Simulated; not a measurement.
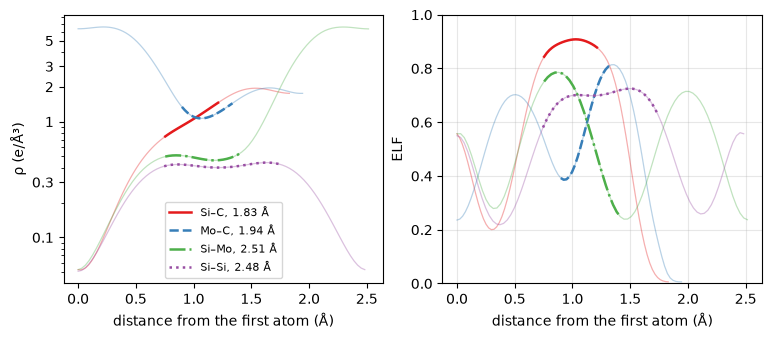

The picture shows: Si16Mo8C (cell with a defect). Valence pseudo-density and electron localisation function along straight lines between neighbouring atoms. Thin, pale parts lie inside the atomic spheres.

Computed without spin polarisation.

Method: DFT PBE, scalar-relativistic, plane waves, PAW.

Core electrons are frozen (PAW), and the valence fields are smoothed inside the atomic spheres.

Compare the contacts.

Answer. Si–C (1.83 Å): ρ is about 0.94 e/Å³ halfway; the ELF peaks at about 0.90 between the atoms.
Mo–C (1.94 Å): ρ is about 1.1 e/Å³ halfway; the ELF peaks at about 0.80 in the valence shell of C, 0.6 Å from its nucleus, and is about 0.40 at the midpoint.
Si–Mo (2.51 Å): the density is about 0.47 e/Å³ at the midpoint; the ELF peaks at about 0.80 in the valence shell of Si, 0.9 Å from its nucleus, and is about 0.40 at the midpoint.
Si–Si (2.48 Å): the density is about 0.4 e/Å³ at the midpoint; the ELF peaks at about 0.75 between the atoms.

Timing: the PBE relaxation behind this (25 atoms in its input) took 4.3 min on 4 threads of Arm Neoverse V2, with a peak memory of 1.4 GiB. The host was shared with other jobs. The program was a development build.
